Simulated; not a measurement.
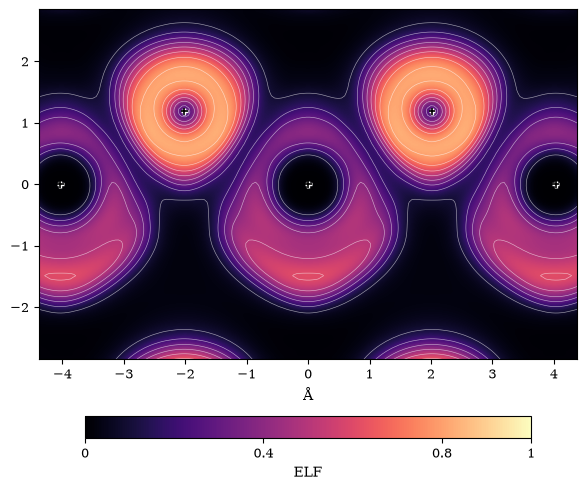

The electron localisation function on a plane through atoms (crosses mark nuclei in the plane).

Method: DFT PBE+D3(BJ), scalar-relativistic, plane waves, PAW.

Candidates:
A. PbO, a = 4.03 Å, b = 4.03 Å, c = 4.99 Å, α = 90.00°, β = 90.00°, γ = 90.00°. Space group P4/nmm.
B. TaGe2, a = 4.94 Å, b = 4.94 Å, c = 6.74 Å, α = 90.00°, β = 90.00°, γ = 120.00°. Space group P6₂22; computed without spin polarisation.
C. Ag (slab), a = 4.99 Å, b = 4.99 Å, c = 24.06 Å, α = 90.00°, β = 90.00°, γ = 120.00°. 

Which candidate gave the map?

Candidate A: PbO on the (010) plane of the conventional cell, which holds Pb and O. Pb–O (2.34 Å): the ELF peaks at about 0.85 in the valence shell of O, 0.6 Å from its nucleus, and drops to about 0.20 between the two atoms.

Cost: 3 timed runs behind this (inputs of 4 to 12 atoms) took 23 to 33 s of wall time each, on 2 to 4 threads of various AMD EPYC, Arm Neoverse and Intel Xeon processors. The hosts were shared with other jobs. The program was a development build.
